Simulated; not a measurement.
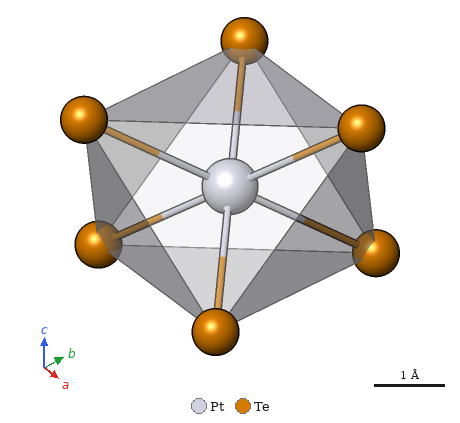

Coordination of Pt1 (3a) in Te₄Pt₃ (R-3m). The shape measure S (0 to 100) is the computed least-squares distance from an ideal polyhedron; S = 0 means ideal. Origin: the geometry relaxed with DFT, r2SCAN+rVV10, plane waves, PAW.

### Name the coordination polyhedron and say how regular it is.

PtTe6: a slightly distorted octahedron (coordination number 6, S = 0.60; next best trigonal prism, S = 16.5).

### Does the central atom sit at the centroid of its ligands?

Yes, to within 0.01 Å; the site symmetry is -3m.

### How long are the bonds?

6 × Pt–Te 2.69 Å. The next neighbour, not counted, lies at 4.00 Å.

Run time: the r2SCAN+rVV10 relaxation behind this (7 atoms in its input) needed 3.7 min of wall time on 2 threads of AMD EPYC 7R13 (Zen 3), with a peak memory of 1.5 GiB. The host was shared with other jobs. The program was a development build.
